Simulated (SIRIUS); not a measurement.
## MgO: 7 runs along one coordinate

System: MgO (2 atoms in the cell).
Method: Kohn-Sham DFT of a periodic cell, PBEsol, dojo-sr-pbesol-0.4.1-standard, no spin polarisation (SIRIUS 7.10.0).

The 7 runs differ only in the geometry, by an even scaling of the cell at fixed fractional positions. The structure derives from a Materials Project entry.

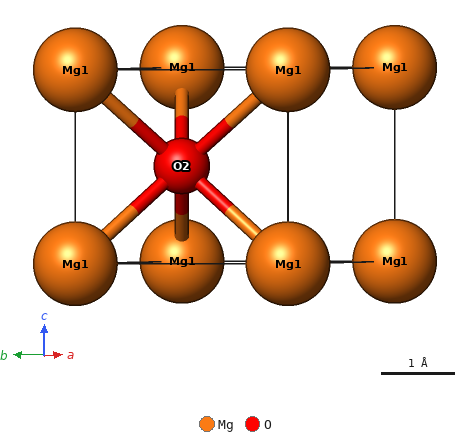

Figure 1. The structure of run 4 (ball-and-stick view of the cell of the calculation, seen at an oblique angle; atoms are numbered from 1 in the order of the input).

**Input of run 4**
```
{
  "control": {
    "processing_unit": "cpu",
    "verbosity": 2,
    "num_bands_to_print": 15,
    "print_forces": true,
    "print_stress": true
  },
  "parameters": {
    "electronic_structure_method": "pseudopotential",
    "xc_functionals": ["XC_GGA_X_PBE_SOL", "XC_GGA_C_PBE_SOL"],
    "gk_cutoff": 9.2,
    "pw_cutoff": 18.4,
    "ngridk": [10, 10, 10],
    "shiftk": [0, 0, 0],
    "smearing": "fermi_dirac",
    "smearing_width": 0.0018374661,
    "num_bands": 15,
    "num_mag_dims": 0,
    "num_dft_iter": 100,
    "energy_tol": 1e-08,
    "density_tol": 1e-06
  },
  "iterative_solver": {
    "type": "davidson",
    "min_tolerance": 1e-09,
    "tolerance_scale": [0.1, 0.25]
  },
  "mixer": {
    "type": "anderson",
    "beta": 0.7,
    "max_history": 8
  },
  "settings": {
    "tol_ne": 1e-10,
    "pseudo_grid_cutoff": 6.5
  },
  "unit_cell": {
    "lattice_vectors": [
      [5.552054855852, 0.0, 0.0],
      [-2.776027427926, 4.808220548383, 0.0],
      [0.0, 0.0, 5.063861301637]
    ],
    "atom_coordinate_units": "lattice",
    "atom_types": ["Mg", "O"],
    "atom_files": {
      "O": "O.json",
      "Mg": "Mg.json"
    },
    "atoms": {
      "Mg": [
        [0.0, 0.0, 0.0]
      ],
      "O": [
        [0.3333333333, 0.6666666667, 0.5]
      ]
    }
  }
}
```

Command:
```bash
upf_to_json O.upf
upf_to_json Mg.upf
OMP_NUM_THREADS=1 sirius.scf --input=sirius.json --output=out.json --task=0
```

Run 3 differs from it as follows:
```diff
-      [5.552054855852, 0.0, 0.0],
-      [-2.776027427926, 4.808220548383, 0.0],
-      [0.0, 0.0, 5.063861301637]
+      [5.514791620032, 0.0, 0.0],
+      [-2.757395810016, 4.775949639417, 0.0],
+      [0.0, 0.0, 5.029874631332]
```

**Results, with one run withheld**

```tsv
run	volume per atom (Å³)	free energy per atom, from the lowest run given (meV)	pressure (GPa)	gap on the mesh (eV)
1	9.415	4.39	5.18	3.43
2	9.615	0.00	1.81	3.26
3	9.816	?	?	?
4	10.016	2.81	−3.95	2.95
5	10.216	9.25	−6.41	2.81
6	10.417	18.63	−8.63	2.67
7	10.617	30.62	−10.62	2.53
```

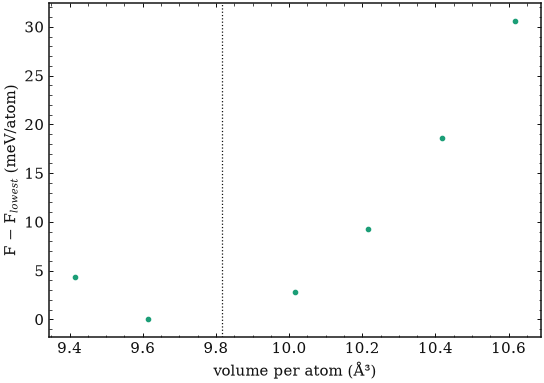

Figure 2. Free energy per atom of the runs given; the dotted line marks run 3.

Fit the runs given and predict run 3.

A cubic polynomial in V^(−2/3) (the Birch–Murnaghan form), fitted to the 6 runs given, misses them by at most 0.01 meV per atom. With x = V^(−2/3) − 0.21495 Å⁻², it reads F = 3.2736 − 1810.1 x + 2.0642e+05 x² + 48891 x³ (meV per atom). At run 3 it gives −0.39 meV per atom, and the run itself gives −0.40. The slope of the fit gives a pressure −dF/dV of −1.18 GPa there, and the run prints −1.22 GPa. The fit has its minimum at 9.736 Å³ per atom, where V d²F/dV² gives 146 GPa. Cell shape and fractional positions are held, so this is the stiffness under even scaling; the relaxed bulk modulus wasn't computed. The gap on the mesh goes, without turning, from 3.43 eV in run 1 to 2.53 eV in run 7; run 3 has 3.10 eV. These are gaps of this functional on this mesh, which can miss the band edges; they aren't the measured gap.

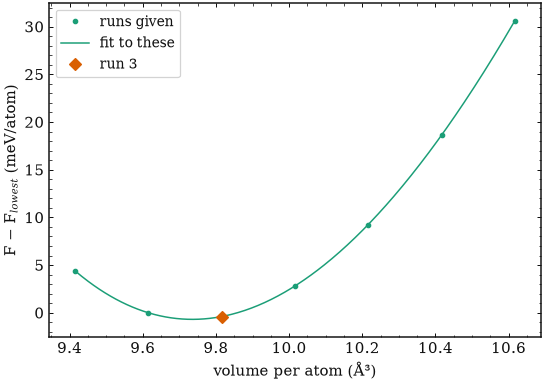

Figure 3. The fit and the withheld run.

**Some lines of the output (run 3)**
```
[...]
[find] band gap (eV)                  :       3.10126519
[find] Efermi                         :       0.34706820
[find] Total energy                   :     -75.88700653 (Ha),    -151.77401306 (Ry)
[find] Free energy (E-TS)             :     -75.88700653 (Ha),    -151.77401306 (Ry)
[find] band gap (eV)                  :       3.10122480
[find] Efermi                         :       0.34706858
[find] band gap (eV)                  :       3.10133190
[find] Efermi                         :       0.34706891
[find] band gap (eV)                  :       3.10141178
[find] Efermi                         :       0.34706834
[find] band gap (eV)                  :       3.10137659
[find] Efermi                         :       0.34706833
[find] band gap (eV)                  :       3.10137974
[find] Efermi                         :       0.34706831
```

Timing: 7 timed runs behind this (PBEsol single point; inputs of 2 atoms) took 30 to 35 s of wall time each (median 31 s), on one thread of Arm Neoverse V2. The hosts were shared, so the times are rough.
